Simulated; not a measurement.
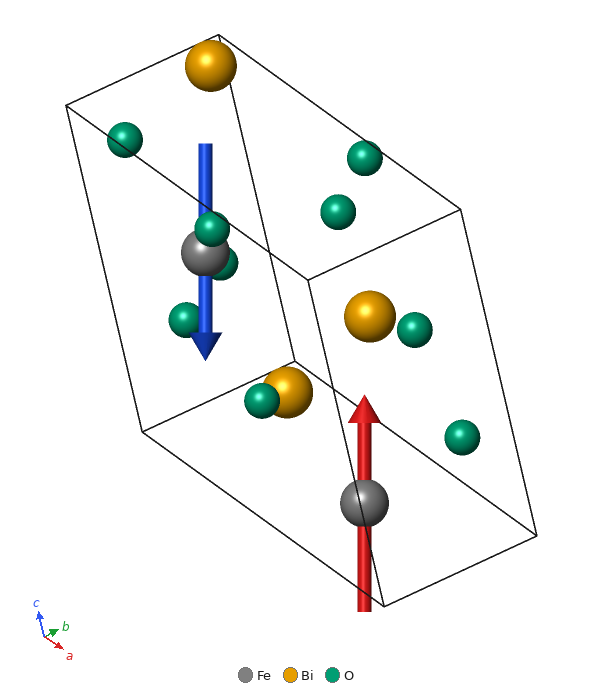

Crystal structure, spheres-only style, seen slightly off an axis. The frame is the cell (the run's own, in a reduced setting); atoms at its boundary are shown with their periodic copies. Arrows are the site magnetic moments above 0.25 μB (those induced on non-metal atoms are left out); longer means larger, and red and blue are up and down (without spin-orbit coupling the axis itself is arbitrary).

This is the state reached for FeBiO3. The calculation used DFT PBE, scalar-relativistic, plane waves, PAW, with a basis cut at 420 eV, k-points about 0.23 Å⁻¹ apart, Gaussian smearing of 0.02 eV, collinear spins.

### Describe the spin arrangement.

Antiferromagnetic (within this cell). Site moments: 1 Fe +3.5 μB and 1 Fe −3.5 μB. The net spin moment of the whole cell is 0.0 μB.

The starting point was a structure based on an entry of the Crystallography Open Database. The geometry was optimised with the program, DFT PBE, scalar-relativistic, plane waves, PAW.

A run of the PBE cell relaxation behind this (10 atoms in its input) took 4.7 min (wall time) on 4 threads of Intel Xeon Platinum 8488C (Sapphire Rapids), with a peak memory of 1.9 GiB. The host was shared, and the program was a development build.
